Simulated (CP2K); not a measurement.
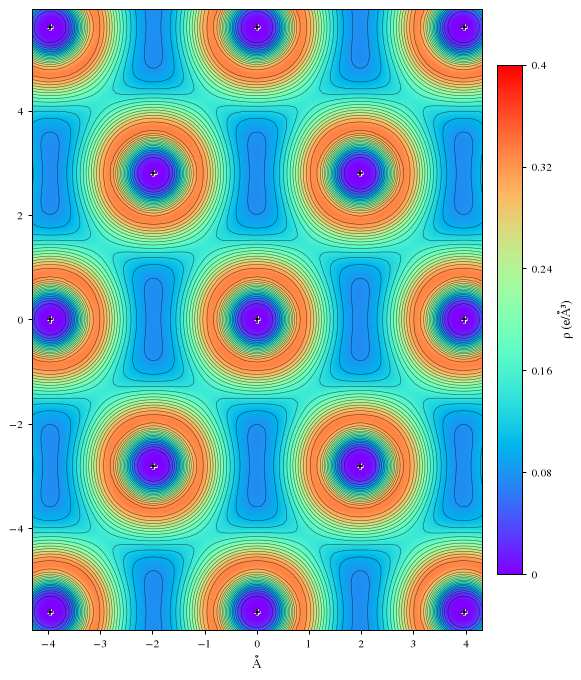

The valence charge density (pseudo) on a plane through atoms (crosses mark nuclei in the plane).

Theory: Kohn-Sham DFT of a periodic cell, PBE, GTH-PBE with UZH-TZVP basis (CP2K).

Candidates:
A. GeAs, a = 3.73 Å, b = 3.73 Å, c = 6.06 Å, α = 90.00°, β = 90.00°, γ = 90.00°. Space group I4mm; a cell that goes back to a database of computed crystals (as listed there, or changed since), not necessarily the ambient phase.
B. PtS₂, a = 3.54 Å, b = 3.54 Å, c = 5.04 Å, α = 90.00°, β = 90.00°, γ = 120.00°. Space group P1; changed on purpose from its base cell (atoms moved at random by about 0.05 A); not relaxed (largest force 1.6 eV/Å); computed pressure about 11 GPa in this cell.
C. Bi, a = 3.96 Å, b = 3.96 Å, c = 3.96 Å, α = 90.00°, β = 90.00°, γ = 90.00°. Space group Im-3m; a cell that goes back to a database of computed crystals (as listed there, or changed since), not necessarily the ambient phase.

**Which candidate gave the map?**

Candidate C: Bi on the (11̄0) plane of the conventional cell, which holds Bi. Bi–Bi (3.43 Å): the density is about 0.15 e/Å³ at the midpoint.

Cost: 3 timed runs behind this (PBE single point) took 24 to 41 s of wall time each, on one thread of various Arm Neoverse and Intel Xeon processors. Launch command of the longest: `OMP_NUM_THREADS=1 cp2k.psmp -i pts2_scf.inp -o pts2_scf.out`. The hosts were shared with other jobs, which can slow a run.
